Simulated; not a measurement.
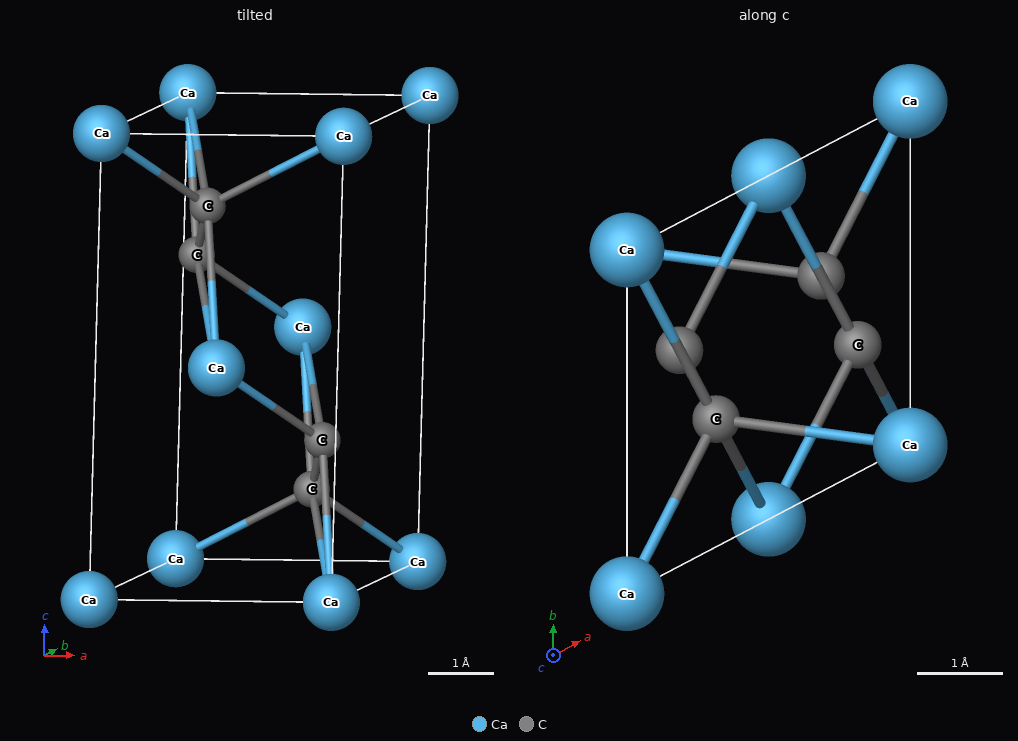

Shown here is a ball-and-stick view of the crystal, taken slightly off an axis and along the c axis. Atoms at the boundary of the unit cell (the box) are drawn once for each face, edge or corner they touch.

CaC$_{2}$, a = 3.779 Å, b = 4.073 Å, c = 7.220 Å, α = 85.41°, β = 89.95°, γ = 62.41°. Within 0.01 Å the space group is Immm (No. 71), body-centred orthorhombic. Starting structure: a structure listed in the Materials Project. Earlier steps of the study, as a rule a relaxation of our own, may have changed the cell and positions, so they can lie some per cent off the listed ones. A calculation with the program used it as input.

This one geometry was computed with an electronic-structure code (DFT, plane waves, PAW) at six levels of theory: LDA, dielectric-dependent PBE0 (fraction 1/eps_inf of PBE), PBE0, HSE06, Hartree-Fock and r2SCAN. It was relaxed beforehand with r2SCAN.

### Which level gives the highest pressure at this volume, and what does that say about its equilibrium volume?

Highest: Hartree-Fock (2.7 GPa), which points to the largest equilibrium volume. Lowest, with the smallest volume: LDA (-3.9 GPa). Levels within 0.5 GPa of each other can't be told apart.

### How does the band gap change with the level of theory?

LDA: a gap of 2.24 eV, indirect; r2SCAN: a gap of 2.75 eV, indirect; HSE06: a gap of 3.78 eV, direct; PBE0: a gap of 4.53 eV, direct; dielectric-dependent PBE0 (fraction 1/eps_inf of PBE): a gap of 4.59 eV, direct; Hartree-Fock: a gap of 10.25 eV, direct.

### Collect the results in a table.

| level | cutoff (eV) | k-mesh of the run's cell | gap (eV) | pressure (GPa) |
| --- | --- | --- | --- | --- |
| LDA | 420 | 8×8×4 | 2.24 | -3.9 |
| dielectric-dependent PBE0 (fraction 1/eps_inf of PBE) | 420 | 4×4×2 | 4.59 | -0.3 |
| PBE0 | 420 | 4×4×2 | 4.53 | -0.2 |
| HSE06 | 420 | 4×4×2 | 3.78 | -0.2 |
| Hartree-Fock | 420 | 4×4×2 | 10.25 | 2.7 |
| r2SCAN | 500 | 8×8×4 | 2.75 | 0.0 |

Gaps are taken on the k-mesh, the band path or extra points of each run.

Time and hardware: 6 timed runs behind this (inputs of 6 atoms) took 4.6 to 59 s of wall time each (median 34 s), on 4 threads of Arm Neoverse V1. For example: LDA single point, 4.6 s; r2SCAN single point, 12 s; PBE0 single point, 34 s; HSE06 single point, 35 s. Launch command: `dft run input.yaml --threads 4 --pin off --max-ram 5529MiB --backend cpu --events-out ev --progress --plain --runs-dir out`. Each time covers all that its run computed. The hosts were shared, so the times are rough. The program was a development build.
